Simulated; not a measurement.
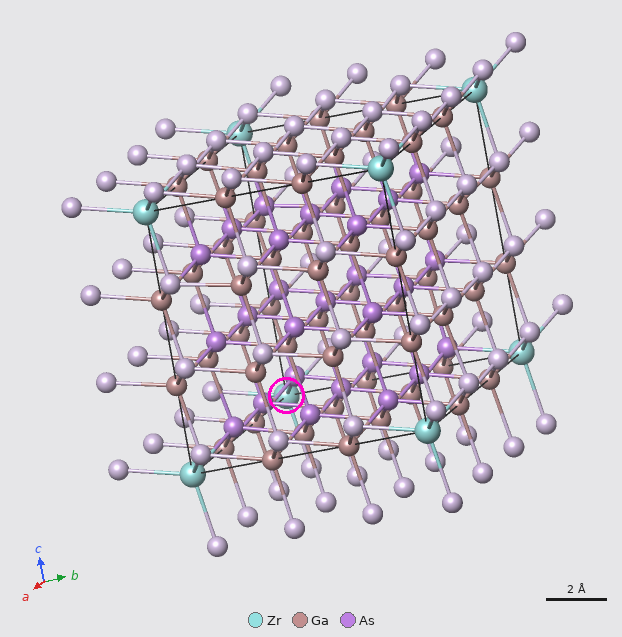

A ball-and-stick picture of a crystal structure, seen slightly off an axis. Thin lines show the simulation cell, with boundary atoms drawn in all their periodic places. Bonds that leave the box are completed with the atoms at their other ends, in fainter colours.

The composition is ZrGa26As27.

Question: Give the coordination environment of Ga.

Answer: Each Ga has four As in a tetrahedral arrangement at about 2.4 Å.

Question: What extended units do the bonds make?

Answer: The bonds build a three-dimensional framework.

Question: How highly coordinated are the atoms?

Answer: The bond counts per atom are As 4.

Its origin is a structure as deposited in the Crystallography Open Database, repeated into a supercell with a point defect put in. The atoms were relaxed in a fixed cell with the program, DFT, PBE, plane-wave PAW, scalar-relativistic.

At this level of theory the cell isn't at rest (compressed, at 4 GPa), so its distances can differ from those at equilibrium, the more so the softer the solid.

A run of the calculation behind this (54 atoms in its input) took 3 min of wall time on 4 threads of Arm Neoverse V2, with a peak memory of 5.9 GiB. The host was shared with other jobs. The program was a development build.
